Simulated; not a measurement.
A series of calculations on ZrRu

## 1. Relaxation

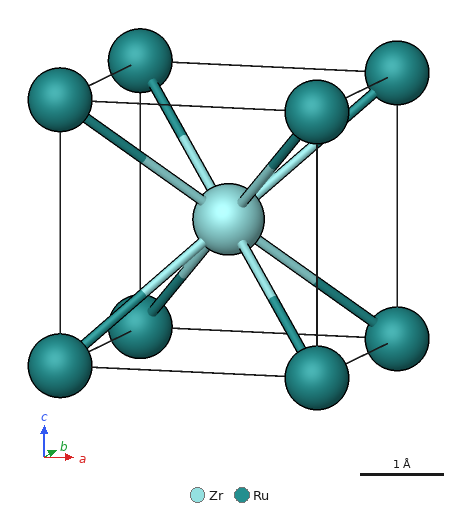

A crystal of ZrRu (set up in Pm-3m), before the relaxation. Style: ball-and-stick. Shown: the cell of the calculation, slightly off an axis.

Theory: DFT PBE, scalar-relativistic, plane waves, PAW.

Input
```yaml
crystal:
  lattice:
    - [3.253, 0.0, 0.0]
    - [0.0, 3.253, 0.0]
    - [0.0, 0.0, 3.253]
  atoms:
    - { symbol: Zr, position: [0.5, 0.5, 0.5] }
    - { symbol: Ru, position: [0.0, 0.0, 0.0] }
basis:
  ecutwfc: 420
kpoints:
  mp_grid: { grid: [14, 14, 14] }
hamiltonian:
  xc: pbe
scf:
  occupations: { method: gaussian, width: 0.1 }
output:
  forces: true
  stress: true
  eigenvalues: true
relax:
  adjacent_minimum: "off"
  f_tol: 0.005
  max_steps: 80
  cell: { stress_tol: 0.05 }
```

Launched with:
```bash
dft run input.yaml --threads 1 --pin off --max-ram 2560MiB --backend cpu --events-out ev --progress --plain --runs-dir out
```

### Where does the relaxation end?

The energy falls by 2.5 meV per atom in 2 accepted moves (4 points after the start). All forces vanish by symmetry, so only the cell relaxes. Pressure: 2.96 GPa at the start and −0.01 GPa at the end. The line search rejected the trial step at point 1 of the run, counted from 0. The SCF was repeated once at an unchanged geometry on a basis and grid sized afresh for the cell, which shifted the energy by 0.1 meV per atom at most. The atoms keep their places relative to the cell (all moves are under 0.005 Å). Cell: a = b = c 3.253 → 3.270 Å (+0.5 %). Volume +1.6 %. Near-neighbour distances that change, for instance: Zr1–Zr1 3.253 → 3.270 Å, Zr1–Ru2 2.817 → 2.832 Å. The space group stays Pm-3m (No. 221). Cost: 22 s on 1 thread of Arm Neoverse V1, on a shared host, peak memory 0.37 GiB.

## 2. A change

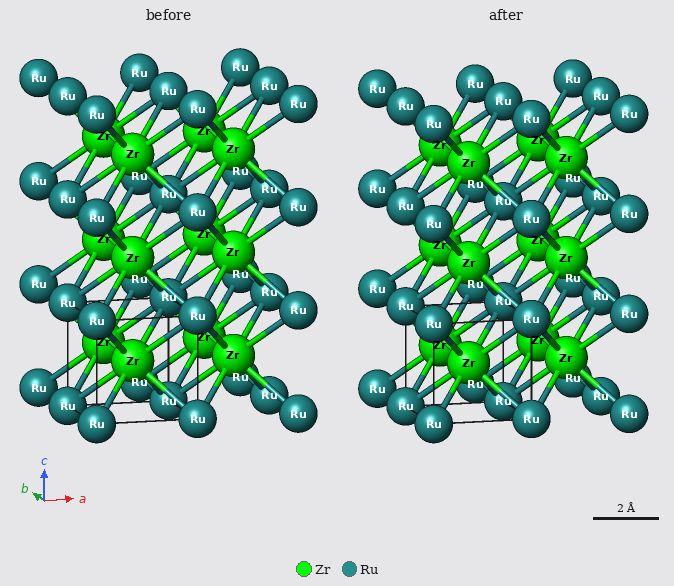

Left: a crystal of ZrRu (set up in Pm-3m). Right: the same structure after one change, at the same scale. Style: ball-and-stick. Shown: the cell of the calculation, repeated 2 × 2 × 3 with one cell outlined, slightly off an axis.

All numbers below come from DFT PBE, scalar-relativistic, plane waves, PAW. (plane-wave cutoff 420 eV; k-point mesh 14 × 14 × 14; occupations gaussian; smearing width 0.1 eV; no spin polarisation)

### What was changed?

All lengths are scaled by −3.1 % (volume −9.0 %), the atoms keeping their fractional coordinates. No relaxation follows.

### What does the change do?

Near-neighbour distances before and after: Ru–Zr 2.832 → 2.744 Å. The space group stays Pm-3m (No. 221). It costs 94.3 meV per atom. Pressure: 0.0 GPa before, 20.9 GPa after. All forces vanish by symmetry.

## 3. A change

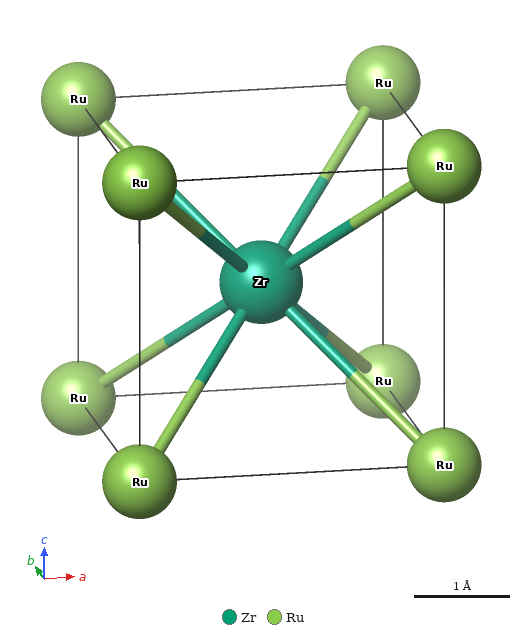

This is solid ZrRu (set up in Pm-3m). Style: ball-and-stick. Shown: the cell of the calculation, from a free direction.

The calculation used DFT PBE, scalar-relativistic, plane waves, PAW. Set-up: plane-wave cutoff 420 eV; k-point mesh 14 × 14 × 14; occupations gaussian; smearing width 0.1 eV; no spin polarisation.

Now this is done to it. All lengths are scaled by +1.0 % (volume +3.0 %), the atoms keeping their fractional coordinates. No relaxation follows.

Q: Predict the response.

A: It costs 8.5 meV per atom. Pressure: 0.0 GPa before, −5.1 GPa after. All forces vanish by symmetry. Near-neighbour distances before and after: Ru–Zr 2.832 → 2.860 Å. The space group stays Pm-3m (No. 221).
